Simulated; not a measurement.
# BaIF: the cost of one run

Computed with an electronic-structure code (DFT PBE, scalar-relativistic, plane waves, PAW, unless a step's input says otherwise).

## 1. The system as given

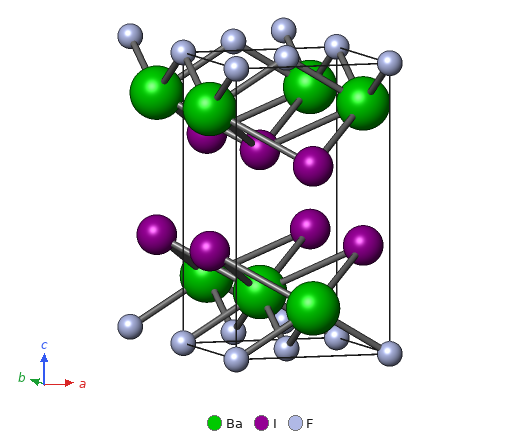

Start, viewed slightly off an axis; barium green, iodine purple, fluorine light blue. 1×2×1 cells are drawn. Atoms on the faces are drawn again on the opposite ones.

Coordinates:

```cif
data_structure
_symmetry_space_group_name_H-M 'P4/nmm:1'
_symmetry_Int_Tables_number 129
_cell_length_a 4.6504
_cell_length_b 4.6504
_cell_length_c 8.3756
_cell_angle_alpha 90.000
_cell_angle_beta 90.000
_cell_angle_gamma 90.000
_cell_volume 181.13
loop_
_atom_site_label
_atom_site_type_symbol
_atom_site_symmetry_multiplicity
_atom_site_Wyckoff_symbol
_atom_site_fract_x
_atom_site_fract_y
_atom_site_fract_z
_atom_site_occupancy
Ba1 Ba 2 c 0.50000 0.00000 0.16630 1
I1 I 2 c 0.50000 0.00000 0.65503 1
F1 F 2 a 0.00000 0.00000 0.00000 1
```

It is the result of an earlier relaxation at this level (volume 30.19 Å³/atom; gap on the mesh: 4.05 eV).

## 2. The reference: the undisturbed cell on the scan's mesh

The input, input.yaml:

```yaml
crystal:
  lattice:
    - [4.6504283286, 0.0, 0.0]
    - [0.0, 4.6504283286, 0.0]
    - [0.0, 0.0, 8.375594525]
  atoms:
    - { symbol: Ba, position: [0.5, 0.0, 0.1663015845] }
    - { symbol: Ba, position: [0.0, 0.5, 0.8336984155] }
    - { symbol: I, position: [0.5, 0.0, 0.6550304954] }
    - { symbol: I, position: [0.0, 0.5, 0.3449695046] }
    - { symbol: F, position: [0.0, 0.0, 0.0] }
    - { symbol: F, position: [0.5, 0.5, 0.0] }
basis:
  ecutwfc: 420
kpoints:
  mp_grid: { grid: [6, 6, 4] }
hamiltonian:
  xc: pbe
scf:
  occupations: { method: gaussian, width: 0.05 }
output:
  forces: true
  stress: true
  eigenvalues: true
```

Launch:

```console
> dft run input.yaml --threads 2 --pin off --max-ram 5120MiB --backend cpu --events-out ev --progress --plain --runs-dir out
```

What time and memory should one allow on 2 threads of Arm Neoverse V1, shared host?

About 7.8 s, with a peak of 0.53 GiB.
